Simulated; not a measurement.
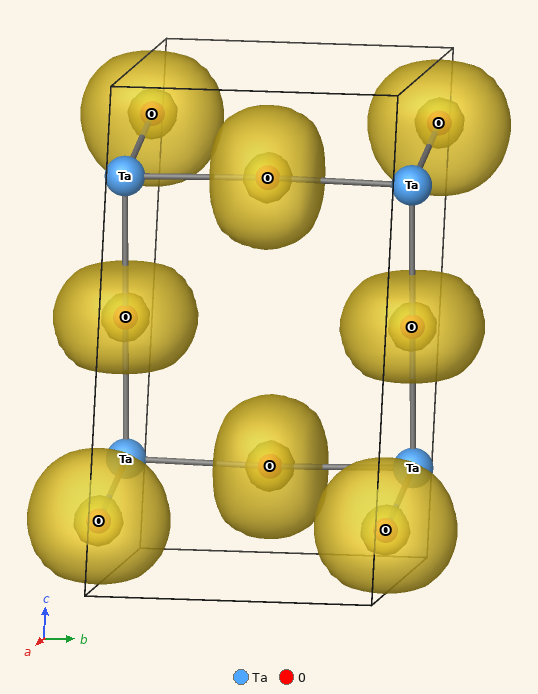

The picture shows: Ta$_{2}$O$_{5}$. Isosurface of the electron localisation function at 0.65 (yellow), seen slightly off an axis. Core shells and regions of very low density are left out. Sticks mark near contacts.

Space group P2/m; a structure from a database of computed crystals, not necessarily the ambient phase; computed pressure about 4 GPa in this cell.

Theory: Kohn-Sham DFT of a periodic cell, PBE, built-in PAW.

Core electrons are frozen (PAW), and the valence fields are smoothed inside the atomic spheres.

Input

```
crystal:
  lattice:
    - [3.8414080139, 0.0, 0.0]
    - [0.0, 3.86271575, 0.0]
    - [-1.8189421445, 0.0, 6.5289594201]
  atoms:
    - { symbol: Ta, position: [0.35046927, 0.0, 0.20868547] }
    - { symbol: Ta, position: [0.64953073, 0.0, 0.79131453] }
    - { symbol: O, position: [0.5, 0.0, 0.5] }
    - { symbol: O, position: [0.81023943, 0.0, 0.12937875] }
    - { symbol: O, position: [0.18976057, 0.0, 0.87062125] }
    - { symbol: O, position: [0.3378757, 0.5, 0.20167071] }
    - { symbol: O, position: [0.6621243, 0.5, 0.79832929] }
hamiltonian:
  xc: pbe
  pseudopotentials: { kind: paw }
kpoints:
  mp_grid: { grid: [10, 10, 6] }
scf:
  occupations: { method: fermi_dirac, width: 0.05 }
output:
  forces: true
  stress: true
  eigenvalues: true
  write_density: true
  write_potential: true
  elf: true
  volumetric_format: npy
```

Command:

```sh
dft run input.yaml --threads 4 --pin off --max-ram 11264MiB --backend cpu --events-out ev --progress --plain --runs-dir out
```

Below, planes, directions and counts refer to the conventional cell (a = 3.84 Å, b = 3.86 Å, c = 6.78 Å, α = 90.00°, β = 105.57°, γ = 90.00°).

Question: Describe the localisation domains.

Answer: At this value the surface marks out five regions wrapped around O (the valence shell of each), counted in one cell of 7 atoms. Any copies at cell faces, edges or corners count once. Profiles from the grid: Ta–O (1.90 Å): the ELF peaks at about 0.80 in the valence shell of O, 0.5 Å from its nucleus, and drops to about 0.25 between the two atoms: no shared electron pair shows on this line. Ta–O (1.98 Å): the ELF peaks at about 0.80 in the valence shell of O, 0.6 Å from its nucleus, and drops to about 0.20 between the two atoms: no shared electron pair shows on this line.

Question: Does the calculation make it a metal, or give it a gap?

Answer: It is gapped, with a Kohn–Sham gap of 2.3 eV on the k-point mesh, an upper bound to the gap of this method.

The PBE single point behind this (7 atoms in its input) took 5.3 s of wall time on 4 threads of Intel Xeon 6975P-C (Granite Rapids), with a peak memory of 0.78 GiB. The host was shared, and the program was a development build.
